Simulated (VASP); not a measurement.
# Optical-spectrum calculation of CoSi (part 3 of 5)

Continued. System: CoSi (P2₁3, 8 atoms in the cell). Method: Kohn-Sham DFT of a periodic cell, PBE, VASP PAW PBE potentials, recommended, spin-polarised (VASP 6.6.1); cutoff 520 eV, 5×5×5 k-mesh, Gaussian smearing of 0.02 eV, collinear spins. The structure derives from an entry of the Crystallography Open Database.

Geometry of the input (Å; fractional positions):
```
4.4380  0.0000  0.0000
0.0000  4.4380  0.0000
0.0000  0.0000  4.4380
Co 0.8600  0.6400  0.3600
Co 0.6400  0.3600  0.8600
Co 0.3600  0.8600  0.6400
Co 0.1400  0.1400  0.1400
Si 0.1570  0.3430  0.6570
Si 0.3430  0.6570  0.1570
Si 0.6570  0.1570  0.3430
Si 0.8430  0.8430  0.8430
```

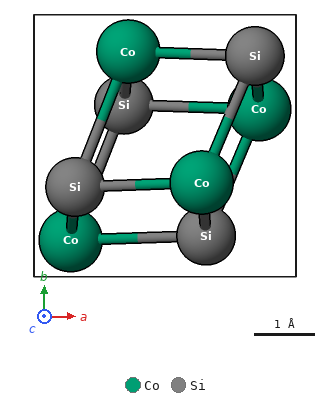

Fig. 1: The input geometry (ball-and-stick view of the cell of the calculation, along the c axis).

**Parts of OUTCAR, continued**
```
  frequency dependent IMAGINARY DIELECTRIC FUNCTION (independent particle, no local field effects) density-density
     E(ev)      X         Y         Z        XY        YZ        ZX
  --------------------------------------------------------------------------------------------------------------
     0.00000     0.00000     0.00000     0.00000     0.00000     0.00000     0.00000
     0.50270    32.91836    32.91836    32.91836    -0.00000    -0.00000     0.00000
     1.00540    22.15368    22.15368    22.15368    -0.00000    -0.00000     0.00000
     1.50810    14.80359    14.80359    14.80359    -0.00000    -0.00000     0.00000
     2.01079    16.06535    16.06535    16.06535    -0.00000    -0.00000     0.00000
     2.51349    14.73075    14.73075    14.73075    -0.00000    -0.00000     0.00000
     3.01619    10.13828    10.13828    10.13828    -0.00000    -0.00000     0.00000
     3.51889    11.66314    11.66314    11.66314    -0.00000    -0.00000     0.00000
     4.02159    12.93904    12.93904    12.93904    -0.00000    -0.00000     0.00000
     4.52429    12.51547    12.51547    12.51547    -0.00000    -0.00000     0.00000
     5.02699    15.78599    15.78599    15.78599    -0.00000    -0.00000     0.00000
     5.52968    15.46601    15.46601    15.46601    -0.00000    -0.00000     0.00000
     6.03238    17.84061    17.84061    17.84061    -0.00000    -0.00000     0.00000
     6.53508    15.12330    15.12330    15.12330    -0.00000    -0.00000    -0.00000
     7.03778    11.88024    11.88024    11.88024    -0.00000    -0.00000     0.00000
     7.54048     9.31361     9.31361     9.31361    -0.00000    -0.00000     0.00000
     8.04318     7.18587     7.18587     7.18587    -0.00000    -0.00000     0.00000
     8.54588     6.24455     6.24455     6.24455    -0.00000    -0.00000     0.00000
     9.04857     4.60134     4.60134     4.60134    -0.00000    -0.00000     0.00000
     9.55127     4.17240     4.17240     4.17240    -0.00000    -0.00000     0.00000
    10.05397     3.48046     3.48046     3.48046    -0.00000    -0.00000     0.00000
    10.55667     3.09134     3.09134     3.09134    -0.00000    -0.00000     0.00000
    11.05937     2.80344     2.80344     2.80344    -0.00000    -0.00000     0.00000
    11.56207     2.32472     2.32472     2.32472    -0.00000    -0.00000     0.00000
    12.06477     2.11282     2.11282     2.11282    -0.00000    -0.00000     0.00000
    12.56746     2.16414     2.16414     2.16414    -0.00000    -0.00000     0.00000
    13.07016     1.83722     1.83722     1.83722    -0.00000    -0.00000     0.00000
    13.57286     1.59478     1.59478     1.59478    -0.00000    -0.00000     0.00000
    14.07556     1.27933     1.27933     1.27933    -0.00000    -0.00000     0.00000
    14.57826     1.14159     1.14159     1.14159    -0.00000    -0.00000     0.00000
    15.08096     1.05268     1.05268     1.05268    -0.00000    -0.00000     0.00000
    15.58366     0.81742     0.81742     0.81742    -0.00000    -0.00000     0.00000
    16.08636     0.82490     0.82490     0.82490    -0.00000    -0.00000     0.00000
    16.58905     0.75315     0.75315     0.75315    -0.00000    -0.00000     0.00000
    17.09175     0.62847     0.62847     0.62847    -0.00000    -0.00000     0.00000
    17.59445     0.58815     0.58815     0.58815    -0.00000    -0.00000     0.00000
    18.09715     0.59790     0.59790     0.59790    -0.00000    -0.00000     0.00000
    18.59985     0.56388     0.56388     0.56388    -0.00000    -0.00000     0.00000
    19.10255     0.45468     0.45468     0.45468    -0.00000    -0.00000     0.00000
    19.60525     0.48001     0.48001     0.48001    -0.00000    -0.00000     0.00000
    20.10794     0.39233     0.39233     0.39233    -0.00000    -0.00000     0.00000
    20.61064     0.38000     0.38000     0.38000    -0.00000    -0.00000     0.00000
    21.11334     0.38361     0.38361     0.38361    -0.00000    -0.00000     0.00000
    21.61604     0.37154     0.37154     0.37154    -0.00000    -0.00000     0.00000
    22.11874     0.38091     0.38091     0.38091    -0.00000    -0.00000     0.00000
    22.62144     0.35171     0.35171     0.35171    -0.00000    -0.00000     0.00000
    23.12414     0.31155     0.31155     0.31155    -0.00000    -0.00000     0.00000
    23.62683     0.35896     0.35896     0.35896    -0.00000    -0.00000     0.00000
    24.12953     0.31346     0.31346     0.31346    -0.00000    -0.00000     0.00000
    24.63223     0.29078     0.29078     0.29078    -0.00000    -0.00000     0.00000
    25.13493     0.26399     0.26399     0.26399    -0.00000    -0.00000     0.00000
    25.63763     0.25757     0.25757     0.25757    -0.00000    -0.00000     0.00000
    26.14033     0.29807     0.29807     0.29807    -0.00000    -0.00000     0.00000
    26.64303     0.24558     0.24558     0.24558    -0.00000    -0.00000     0.00000
    27.14572     0.22257     0.22257     0.22257    -0.00000    -0.00000     0.00000
    27.64842     0.25162     0.25162     0.25162    -0.00000    -0.00000     0.00000
    28.15112     0.18358     0.18358     0.18358    -0.00000    -0.00000     0.00000
    28.65382     0.16170     0.16170     0.16170    -0.00000    -0.00000     0.00000
    29.15652     0.13851     0.13851     0.13851    -0.00000    -0.00000     0.00000
    29.65922     0.10081     0.10081     0.10081    -0.00000    -0.00000     0.00000
    30.16192     0.08397     0.08397     0.08397    -0.00000    -0.00000     0.00000
    30.66461     0.05426     0.05426     0.05426    -0.00000    -0.00000     0.00000
    31.16731     0.04801     0.04801     0.04801    -0.00000    -0.00000     0.00000
    31.67001     0.03247     0.03247     0.03247    -0.00000    -0.00000     0.00000
    32.17271     0.02344     0.02344     0.02344    -0.00000    -0.00000     0.00000
    32.67541     0.01788     0.01788     0.01788    -0.00000    -0.00000     0.00000
    33.17811     0.01581     0.01581     0.01581    -0.00000    -0.00000     0.00000
    33.68081     0.01399     0.01399     0.01399    -0.00000    -0.00000     0.00000
    34.18350     0.01308     0.01308     0.01308    -0.00000    -0.00000     0.00000
    34.68620     0.01077     0.01077     0.01077    -0.00000    -0.00000     0.00000
    35.18890     0.01161     0.01161     0.01161    -0.00000    -0.00000     0.00000
    35.69160     0.00795     0.00795     0.00795    -0.00000    -0.00000     0.00000
    36.19430     0.00736     0.00736     0.00736    -0.00000    -0.00000     0.00000
    36.69700     0.00715     0.00715     0.00715    -0.00000    -0.00000     0.00000
    37.19970     0.00695     0.00695     0.00695    -0.00000    -0.00000     0.00000
    37.70239     0.00623     0.00623     0.00623    -0.00000    -0.00000     0.00000
    38.20509     0.00580     0.00580     0.00580    -0.00000    -0.00000     0.00000
    38.70779     0.00392     0.00392     0.00392    -0.00000    -0.00000     0.00000
    39.21049     0.00418     0.00418     0.00418    -0.00000    -0.00000     0.00000
    39.71319     0.00274     0.00274     0.00274    -0.00000    -0.00000     0.00000
    40.21589     0.00244     0.00244     0.00244    -0.00000    -0.00000     0.00000
    40.71859     0.00212     0.00212     0.00212    -0.00000    -0.00000     0.00000
    41.22128     0.00184     0.00184     0.00184    -0.00000    -0.00000     0.00000
    41.72398     0.00174     0.00174     0.00174    -0.00000    -0.00000     0.00000
    42.22668     0.00165     0.00165     0.00165    -0.00000    -0.00000     0.00000
    42.72938     0.00158     0.00158     0.00158    -0.00000    -0.00000     0.00000
    43.23208     0.00151     0.00151     0.00151    -0.00000    -0.00000     0.00000
    43.73478     0.00145     0.00145     0.00145    -0.00000    -0.00000     0.00000
    44.23748     0.00139     0.00139     0.00139    -0.00000    -0.00000     0.00000
    44.74017     0.00133     0.00133     0.00133    -0.00000    -0.00000     0.00000
    45.24287     0.00128     0.00128     0.00128    -0.00000    -0.00000     0.00000
    45.74557     0.00123     0.00123     0.00123    -0.00000    -0.00000     0.00000
    46.24827     0.00118     0.00118     0.00118    -0.00000    -0.00000     0.00000
    46.75097     0.00114     0.00114     0.00114    -0.00000    -0.00000     0.00000
    47.25367     0.00110     0.00110     0.00110    -0.00000    -0.00000     0.00000
    47.75637     0.00106     0.00106     0.00106    -0.00000    -0.00000     0.00000
    48.25907     0.00102     0.00102     0.00102    -0.00000    -0.00000     0.00000
    48.76176     0.00099     0.00099     0.00099    -0.00000    -0.00000     0.00000
    49.26446     0.00095     0.00095     0.00095    -0.00000    -0.00000     0.00000
    49.76716     0.00092     0.00092     0.00092    -0.00000    -0.00000     0.00000

  frequency dependent      REAL DIELECTRIC FUNCTION (independent particle, no local field effects) density-density
     E(ev)        X           Y           Z          XY          YZ          ZX
  --------------------------------------------------------------------------------------------------------------
     0.00000    54.23307    54.23307    54.23307    -0.00000    -0.00000     0.00000
     0.50270    54.61385    54.61385    54.61385     0.00000    -0.00000     0.00000
     1.00540    10.60592    10.60592    10.60592    -0.00000     0.00000     0.00000
     1.50810    15.98613    15.98613    15.98613    -0.00000    -0.00000    -0.00000
     2.01079    12.04018    12.04018    12.04018    -0.00000    -0.00000     0.00000
     2.51349     7.51246     7.51246     7.51246    -0.00000     0.00000     0.00000
     3.01619     7.90707     7.90707     7.90707    -0.00000    -0.00000     0.00000
     3.51889     8.29927     8.29927     8.29927     0.00000     0.00000    -0.00000
     4.02159     8.51125     8.51125     8.51125     0.00000    -0.00000    -0.00000
     4.52429     8.29584     8.29584     8.29584    -0.00000    -0.00000    -0.00000
     5.02699     6.59937     6.59937     6.59937    -0.00000     0.00000     0.00000
     5.52968     3.12652     3.12652     3.12652    -0.00000    -0.00000    -0.00000
     6.03238     3.58197     3.58197     3.58197    -0.00000    -0.00000    -0.00000
     6.53508    -3.77487    -3.77487    -3.77487     0.00000     0.00000     0.00000
     7.03778    -5.75041    -5.75041    -5.75041     0.00000    -0.00000     0.00000
     7.54048    -5.17879    -5.17879    -5.17879    -0.00000    -0.00000    -0.00000
     8.04318    -5.39083    -5.39083    -5.39083     0.00000     0.00000     0.00000
     8.54588    -5.51577    -5.51577    -5.51577     0.00000     0.00000    -0.00000
     9.04857    -4.59588    -4.59588    -4.59588    -0.00000     0.00000     0.00000
     9.55127    -3.50418    -3.50418    -3.50418     0.00000     0.00000     0.00000
    10.05397    -3.53393    -3.53393    -3.53393     0.00000     0.00000     0.00000
    10.55667    -2.68800    -2.68800    -2.68800    -0.00000     0.00000    -0.00000
    11.05937    -2.73364    -2.73364    -2.73364     0.00000     0.00000     0.00000
    11.56207    -2.63777    -2.63777    -2.63777     0.00000     0.00000     0.00000
    12.06477    -2.18057    -2.18057    -2.18057     0.00000     0.00000     0.00000
    12.56746    -1.92321    -1.92321    -1.92321    -0.00000    -0.00000     0.00000
    13.07016    -2.13335    -2.13335    -2.13335     0.00000     0.00000    -0.00000
    13.57286    -2.00864    -2.00864    -2.00864     0.00000     0.00000    -0.00000
    14.07556    -1.84445    -1.84445    -1.84445    -0.00000    -0.00000    -0.00000
    14.57826    -1.67341    -1.67341    -1.67341     0.00000    -0.00000     0.00000
    15.08096    -1.39456    -1.39456    -1.39456     0.00000     0.00000     0.00000
    15.58366    -1.28888    -1.28888    -1.28888     0.00000     0.00000     0.00000
    16.08636    -1.08533    -1.08533    -1.08533     0.00000     0.00000     0.00000
    16.58905    -0.94773    -0.94773    -0.94773     0.00000    -0.00000    -0.00000
    17.09175    -0.88102    -0.88102    -0.88102     0.00000     0.00000     0.00000
    17.59445    -0.61131    -0.61131    -0.61131     0.00000     0.00000     0.00000
    18.09715    -0.63278    -0.63278    -0.63278     0.00000     0.00000     0.00000
    18.59985    -0.59598    -0.59598    -0.59598     0.00000     0.00000     0.00000
    19.10255    -0.44179    -0.44179    -0.44179    -0.00000    -0.00000    -0.00000
    19.60525    -0.40450    -0.40450    -0.40450    -0.00000    -0.00000    -0.00000
    20.10794    -0.31278    -0.31278    -0.31278    -0.00000     0.00000     0.00000
    20.61064    -0.25367    -0.25367    -0.25367     0.00000     0.00000    -0.00000
    21.11334    -0.19787    -0.19787    -0.19787     0.00000     0.00000     0.00000
    21.61604    -0.12941    -0.12941    -0.12941     0.00000     0.00000    -0.00000
    22.11874    -0.08075    -0.08075    -0.08075     0.00000     0.00000     0.00000
    22.62144    -0.11438    -0.11438    -0.11438     0.00000     0.00000     0.00000
    23.12414    -0.04541    -0.04541    -0.04541    -0.00000     0.00000     0.00000
    23.62683     0.01949     0.01949     0.01949    -0.00000    -0.00000    -0.00000
    24.12953     0.02533     0.02533     0.02533     0.00000     0.00000    -0.00000
    24.63223     0.06797     0.06797     0.06797     0.00000     0.00000     0.00000
    25.13493     0.11060     0.11060     0.11060     0.00000     0.00000     0.00000
    25.63763     0.16274     0.16274     0.16274    -0.00000    -0.00000     0.00000
    26.14033     0.14052     0.14052     0.14052     0.00000    -0.00000     0.00000
    26.64303     0.13493     0.13493     0.13493     0.00000    -0.00000     0.00000
    27.14572     0.18056     0.18056     0.18056    -0.00000    -0.00000     0.00000
    27.64842     0.17949     0.17949     0.17949    -0.00000     0.00000     0.00000
    28.15112     0.17624     0.17624     0.17624     0.00000    -0.00000    -0.00000
    28.65382     0.20511     0.20511     0.20511     0.00000     0.00000     0.00000
    29.15652     0.21900     0.21900     0.21900    -0.00000     0.00000     0.00000
    29.65922     0.23771     0.23771     0.23771     0.00000     0.00000     0.00000
    30.16192     0.27297     0.27297     0.27297    -0.00000     0.00000     0.00000
    30.66461     0.30291     0.30291     0.30291    -0.00000    -0.00000    -0.00000
    31.16731     0.34085     0.34085     0.34085    -0.00000     0.00000    -0.00000
    31.67001     0.37097     0.37097     0.37097     0.00000     0.00000     0.00000
    32.17271     0.39714     0.39714     0.39714     0.00000     0.00000    -0.00000
    32.67541     0.42512     0.42512     0.42512     0.00000     0.00000    -0.00000
    33.17811     0.45052     0.45052     0.45052    -0.00000     0.00000    -0.00000
    33.68081     0.47121     0.47121     0.47121     0.00000     0.00000     0.00000
    34.18350     0.49272     0.49272     0.49272    -0.00000     0.00000    -0.00000
    34.68620     0.51047     0.51047     0.51047    -0.00000     0.00000     0.00000
    35.18890     0.53023     0.53023     0.53023    -0.00000     0.00000     0.00000
    35.69160     0.54385     0.54385     0.54385    -0.00000     0.00000     0.00000
    36.19430     0.56089     0.56089     0.56089     0.00000     0.00000     0.00000
    36.69700     0.57449     0.57449     0.57449     0.00000     0.00000     0.00000
    37.19970     0.58813     0.58813     0.58813     0.00000     0.00000     0.00000
    37.70239     0.60086     0.60086     0.60086     0.00000     0.00000     0.00000
    38.20509     0.61370     0.61370     0.61370    -0.00000     0.00000     0.00000
    38.70779     0.62452     0.62452     0.62452     0.00000     0.00000     0.00000
    39.21049     0.63556     0.63556     0.63556     0.00000     0.00000     0.00000
    39.71319     0.64643     0.64643     0.64643     0.00000     0.00000     0.00000
    40.21589     0.65686     0.65686     0.65686     0.00000     0.00000     0.00000
    40.71859     0.66647     0.66647     0.66647     0.00000     0.00000     0.00000
    41.22128     0.67613     0.67613     0.67613     0.00000     0.00000     0.00000
    41.72398     0.68511     0.68511     0.68511     0.00000     0.00000     0.00000
    42.22668     0.69363     0.69363     0.69363     0.00000     0.00000     0.00000
    42.72938     0.70175     0.70175     0.70175     0.00000     0.00000     0.00000
    43.23208     0.70951     0.70951     0.70951     0.00000     0.00000     0.00000
    43.73478     0.71693     0.71693     0.71693     0.00000     0.00000     0.00000
    44.23748     0.72405     0.72405     0.72405     0.00000     0.00000     0.00000
    44.74017     0.73088     0.73088     0.73088     0.00000     0.00000     0.00000
    45.24287     0.73744     0.73744     0.73744     0.00000     0.00000     0.00000
    45.74557     0.74375     0.74375     0.74375     0.00000     0.00000     0.00000
    46.24827     0.74982     0.74982     0.74982     0.00000     0.00000     0.00000
    46.75097     0.75566     0.75566     0.75566     0.00000     0.00000     0.00000
    47.25367     0.76129     0.76129     0.76129     0.00000     0.00000     0.00000
    47.75637     0.76671     0.76671     0.76671     0.00000     0.00000     0.00000
    48.25907     0.77194     0.77194     0.77194     0.00000     0.00000     0.00000
    48.76176     0.77699     0.77699     0.77699     0.00000     0.00000     0.00000
    49.26446     0.78187     0.78187     0.78187     0.00000     0.00000     0.00000
    49.76716     0.78658     0.78658     0.78658     0.00000     0.00000     0.00000
```

Run time: the VASP run behind this (8 atoms in its input) needed 2 min of wall time on one MPI rank of Intel Xeon Platinum 8488C (Sapphire Rapids). The command was `mpirun -np 1 vasp_std > vasp.out`. The host was shared, so the time is rough.
